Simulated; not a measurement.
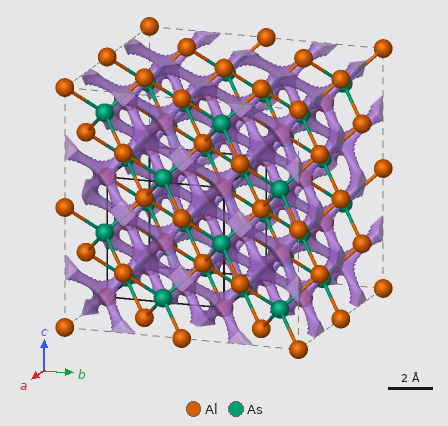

The purple surface encloses the points that the centre of a probe sphere of radius 0.90 Å can occupy in AlAs (F-43m), computed on a grid of about 0.16 Å (2×2×2 cells shown, view slightly off an axis; pale faces close the region where the box cuts it).

Hard-sphere model; covalent radii (Cordero): Al 1.21 Å, As 1.19 Å.

Origin of the cell: a calculation's input that goes back to an entry of the Crystallography Open Database (an earlier step may have relaxed or displaced it).

```cif
data_structure
_symmetry_space_group_name_H-M 'F-43m'
_symmetry_Int_Tables_number 216
_cell_length_a 5.6608
_cell_length_b 5.6608
_cell_length_c 5.6608
_cell_angle_alpha 90.000
_cell_angle_beta 90.000
_cell_angle_gamma 90.000
_cell_volume 181.40
loop_
_atom_site_label
_atom_site_type_symbol
_atom_site_symmetry_multiplicity
_atom_site_Wyckoff_symbol
_atom_site_fract_x
_atom_site_fract_y
_atom_site_fract_z
_atom_site_occupancy
Al1 Al 4 a 0.00000 0.00000 0.00000 1
As1 As 4 c 0.25000 0.75000 0.75000 1
```

Do these regions connect?

Answer. Where they connect, they form a three-dimensional network.

What share of the cell can the probe's centre reach?

Answer. About 5.6 % of the volume (10 Å³ of 181.4 Å³).

Give the largest included and the largest free sphere.

Answer. The largest sphere that fits anywhere has a diameter of 2.52 Å; the largest that can travel through the crystal, about 2.2 Å.

How does the connectivity change as the probe shrinks?

Answer. Below a radius of about 1.10 Å the space forms a three-dimensional network. These are grid estimates, good to about 0.05 Å.

Cost: the PBE single point behind this (2 atoms in its input) took 1.2 s (wall time) on one thread (processor not recorded). The program was a development build.
